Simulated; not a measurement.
A periodic structure is given below.

```
Sn O
1.0
     3.20964    0.00000    0.00000
    -1.60482    2.77963    0.00000
     0.00000    0.00000   13.06486
Sn O
3 6
Direct
  0.66667 0.33333 0.33333
  0.33333 0.66667 0.66667
  0.00000 0.00000 0.00000
  0.33333 0.66667 0.40791
  0.00000 0.00000 0.25875
  0.00000 0.00000 0.74125
  0.66667 0.33333 0.59209
  0.66667 0.33333 0.07458
  0.33333 0.66667 0.92542
```

Give a crystallographic description of this input.

Chemical formula SnO2. The lattice is rhombohedral (trigonal R) and the space group R-3m (No. 166). In terms of structure types, this is cadmium chloride (CdCl₂) type. One cell contains 3 Sn, 6 O, 9 atoms in all. The coordination shell of Sn holds six O in a distorted octahedral arrangement at 2.09 Å. Each O atom is coordinated by three Sn in a trigonal pyramidal arrangement at 2.09 Å. The contacts within bonding distance build SnO2 layers parallel to (001).

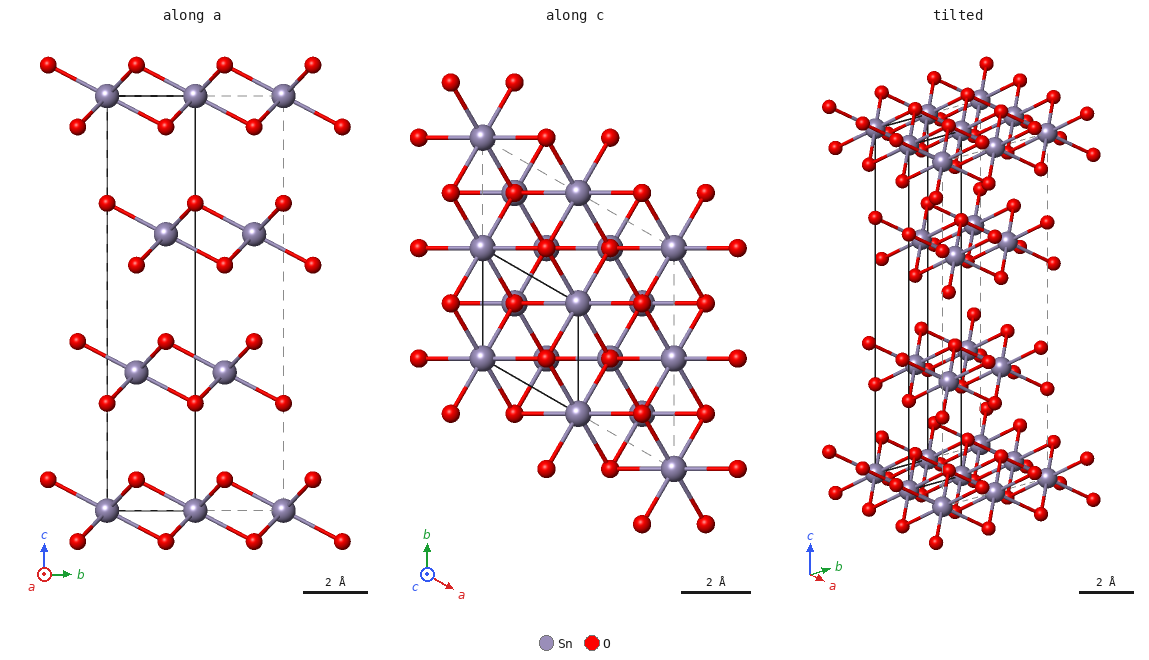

Shown here is a ball-and-stick view of the crystal, taken along the a axis, along the c axis and slightly off an axis. The drawing covers 2×2×1 cells, and the solid lines enclose one conventional unit cell. Some neighbours outside the box are added.

The structure was taken from a structure listed in the Materials Project. Earlier steps of the study may have refined or changed the cell and positions. The program was used for an electronic-structure calculation on it.

A run of the r2SCAN single point behind this (3 atoms in its input) took 18 s (wall time) on one thread of virtual AMD Turin (Zen 5), with a peak memory of 0.54 GiB. Launch command: `dft run input.yaml --threads 1 --pin off --max-ram 2560MiB --backend cpu --events-out ev --progress --plain --runs-dir out`. The host was shared with other jobs. The program was a development build.
